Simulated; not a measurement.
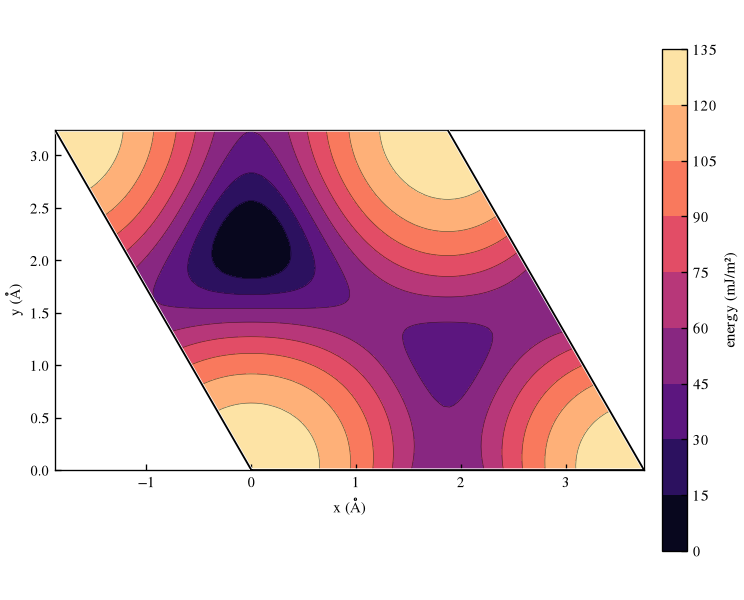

A bilayer of two SnSeS sheets (1T type) (6 atoms in the cell). The upper layer of a bilayer is slid over the lower one; relaxed at each slide: the heights of all atoms; the origin of the map has Se4 above S3. Places are given modulo a cell vector. The map is drawn in real space over the plane of the slide. The scan uses a 6 × 6 grid; 10 points were computed and 26 follow by symmetry. Energies are in mJ/m², from the lowest grid point. Computed with DFT PBE+D3(BJ), scalar-relativistic, plane waves, PAW. Settings: cutoff 420 eV, k-mesh 9×9×1, gaussian smearing 0.05 eV, no spin polarisation.

The picture shows filled contours, the outline of one cell of the plane. Between grid points the surface is interpolated.

The lowest grid point is at (2/6, 4/6) of the cell vectors. A higher local minimum lies near (4/6, 2/6) of the cell vectors (37 mJ/m² above the lowest at that grid point). The highest grid point, (0/6, 0/6) of the cell vectors, lies 133 mJ/m² above the lowest. On the interpolated surface the easiest way out of the lowest well to the well at (4/6, 2/6) of the cell vectors passes a barrier of about 48 mJ/m². Facing atoms of the upper layer at the lowest point: Se above Se of a deeper plane, the Sn behind them above Sn; at the highest: Se above S, the Sn behind them above Se. The relaxed distance between the facing planes is 2.84 Å at the lowest and 3.66 Å at the highest point.

The scan is repeated rigidly (the distance between the facing planes is held at 3.72 Å); all else is set up alike. At a held distance the lowest stacking need not be the one that binds best once the distance relaxes.

> What will the new map look like?

The lowest place stays at (2/6, 4/6) of the cell vectors. The span from the lowest to the highest grid point shrinks from 133 to 36 mJ/m². The easiest pass out of the lowest well goes from about 48 to about 6.7 mJ/m² on the interpolated surfaces. Higher wells of the new map: (4/6, 2/6) of the cell vectors, 6 mJ/m² up (that grid point lay 37 mJ/m² up before). In the new map: facing atoms of the upper layer at the lowest point: Se above Se of a deeper plane, the Sn behind them above Sn; at the highest: Se above S, the Sn behind them above Se.

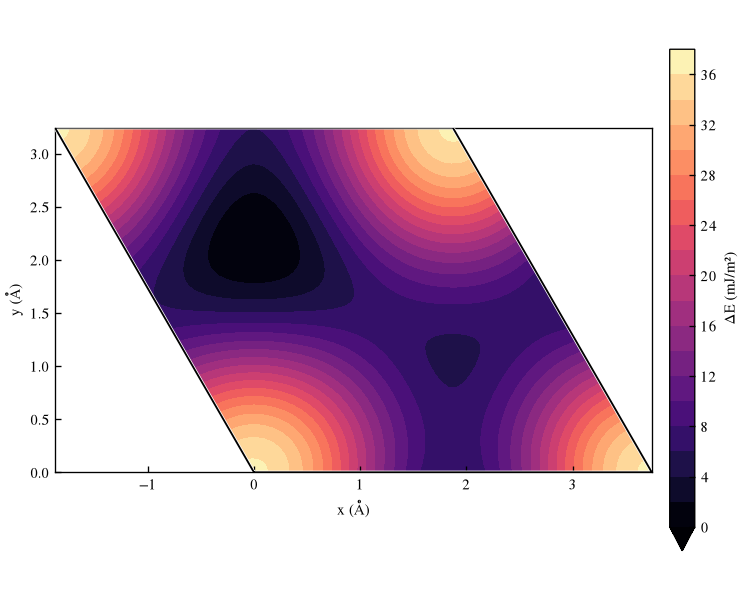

The map after the change, on a colour scale of its own. In the figure: filled contours, the outline of one cell of the plane. Between grid points the surface is interpolated.

Cost: of two timed runs behind this (inputs of 6 atoms), the shorter took 3.1 min of wall time and the longer 4.5 min, on 4 threads of Arm Neoverse N1 or Intel Xeon 6975P-C (Granite Rapids). Launch command: `dft run input.yaml --threads 4 --pin off --max-ram 12288MiB --backend cpu --events-out ev --progress --plain --runs-dir out`. The hosts were shared with other jobs. The program was a development build.
